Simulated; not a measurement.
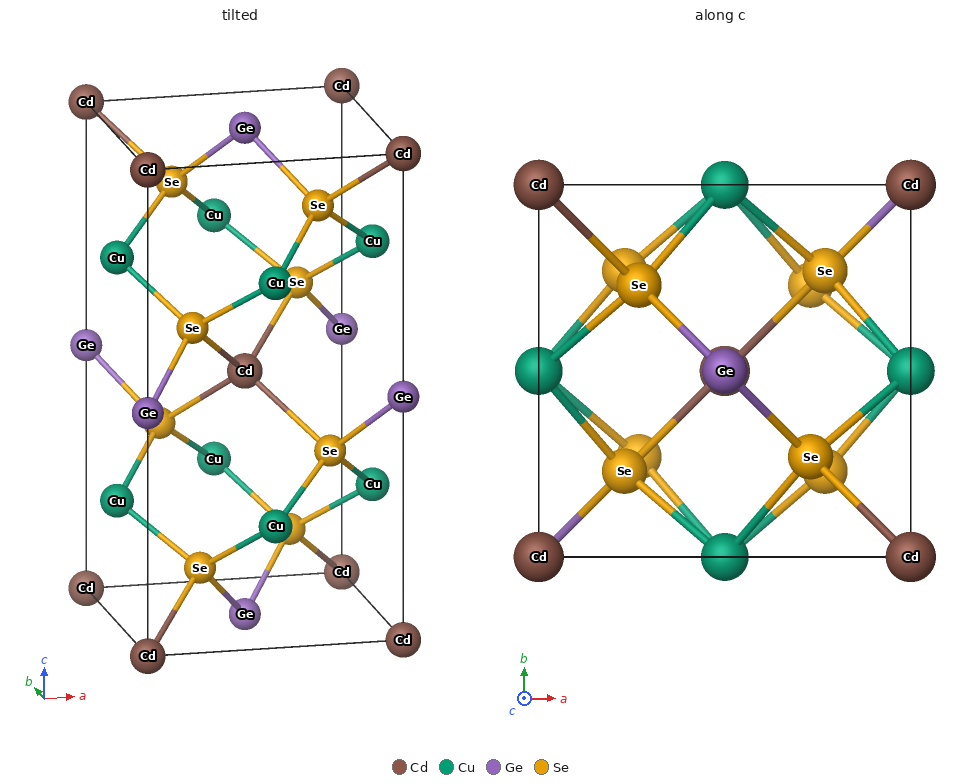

View slightly off an axis and along the c axis, drawn as a ball-and-stick model. The box is the conventional unit cell; atoms on or close to its faces, edges and corners are drawn wherever they repeat. Cell: a = 5.77 Å, b = 5.77 Å, c = 11.08 Å, α = 90.00°, β = 90.00°, γ = 90.00°.

Origin of the cell: a structure as deposited in the Crystallography Open Database. Earlier steps of the study may have refined or changed the cell and positions. It went into a calculation with the program.

Q: What structure is drawn here?

A: The structure is one of CdCu2GeSe4. The lattice is body-centred tetragonal and the space group I-42m (No. 121). It has 16 atoms to the cell (2 Cd, 4 Cu, 2 Ge, 8 Se). The Cd atoms are each bonded to four Se in a tetrahedral arrangement at about 2.7 Å. Cu is linked to four Se in a distorted tetrahedral arrangement at about 2.4 Å. Around each Ge lie four Se in a distorted tetrahedral arrangement at about 2.4 Å. Each Se atom is coordinated by two Cu, one Cd and one Ge in a distorted tetrahedral arrangement (about 2.4 Å to Cu, 2.7 Å to Cd, 2.4 Å to Ge). The bonds build a three-dimensional framework.

The calculation used DFT r2SCAN, scalar-relativistic, plane waves, PAW, with a cutoff energy of 500 eV, k-points about 0.15 Å⁻¹ apart, Gaussian smearing of 0.01 eV, no spin polarisation.

Q: Metal, semiconductor or insulator?

A: A semiconductor at this level, with a gap of 0.16 eV, direct.

Q: How charged are the atoms, by the Bader scheme?

A: Cd +0.81 e; Cu +0.42 e; Ge +0.97 e; Se -0.65 e.

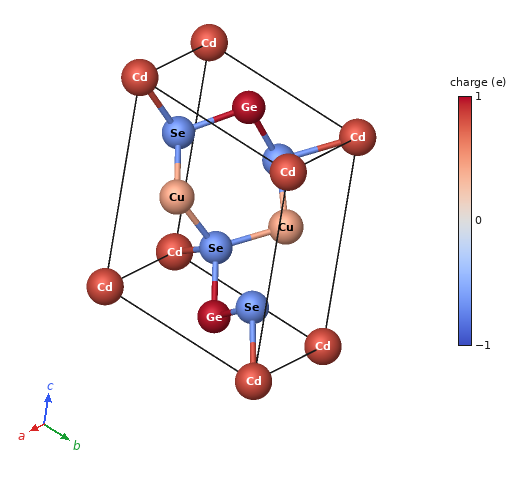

The atoms coloured by those charges. The run's cell of 8 atoms is drawn in a reduced setting, so axes and origin can differ from the first picture.

Q: Does this geometry sit at a stationary point of the energy?

A: Yes. All forces vanish to within 0.01 eV/Å. The pressure is 0.0 GPa, close to zero.

The r2SCAN single point behind this (8 atoms in its input) took 10 min on 2 threads of Intel Xeon Platinum 8488C (Sapphire Rapids), with a peak memory of 3.7 GiB. Command: `dft run input.yaml --threads 2 --pin off --max-ram 5120MiB --backend cpu --events-out ev --progress --plain --runs-dir out`. The host was shared, so the time is rough. The program was a development build.
